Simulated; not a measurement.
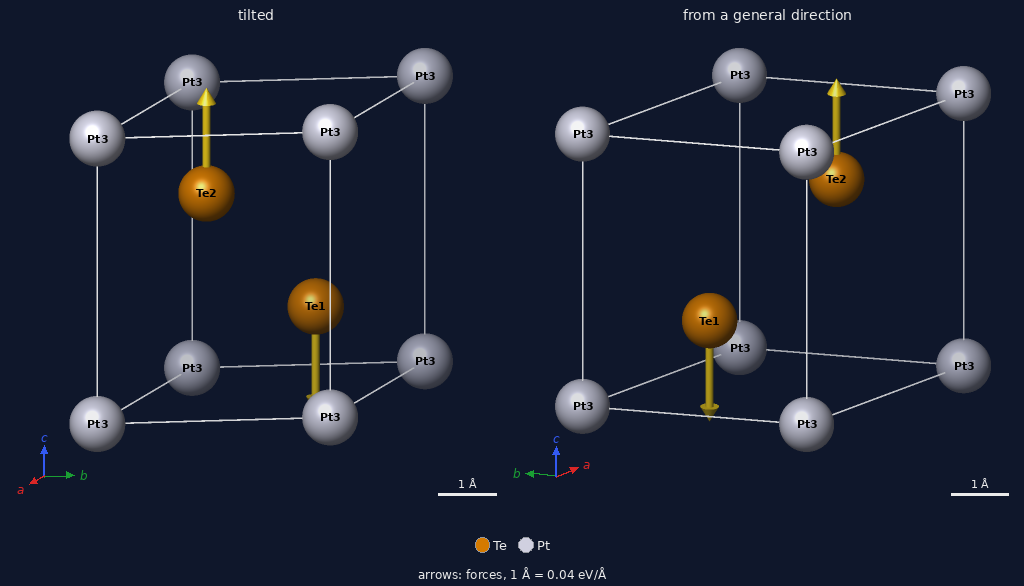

The structure above is drawn in spheres-only style and viewed slightly off an axis and from a general direction. Lines trace the edges of the simulation cell. The arrows are the computed forces on the atoms.

System: Te2Pt. The numbers come from DFT PBE, spin-orbit coupling, plane waves, PAW, using cutoff 420 eV, Brillouin-zone sampling on a 6×6×4 mesh, Gaussian smearing of 0.05 eV, no moments seeded, so the run stays non-magnetic, spinor wavefunctions.

Is this an equilibrium geometry?

Answer. No. The atoms still feel forces of up to about 0.058 eV/Å, above a usual threshold of 0.01 to 0.03 eV/Å.

On which atom is the force largest?

Answer. Te1 and Te2, about 0.058 eV/Å.

The initial geometry was a structure as deposited in the Crystallography Open Database. Earlier steps of the study may have refined or changed the cell and positions. A calculation with the program used it as input.

The PBE single point with spin-orbit coupling behind this (3 atoms in its input) took 4.4 min on 4 threads of Intel Xeon Platinum 8259CL (Skylake/Cascade Lake), with a peak memory of 3 GiB. The host was shared, so the time is rough. The program was a development build.
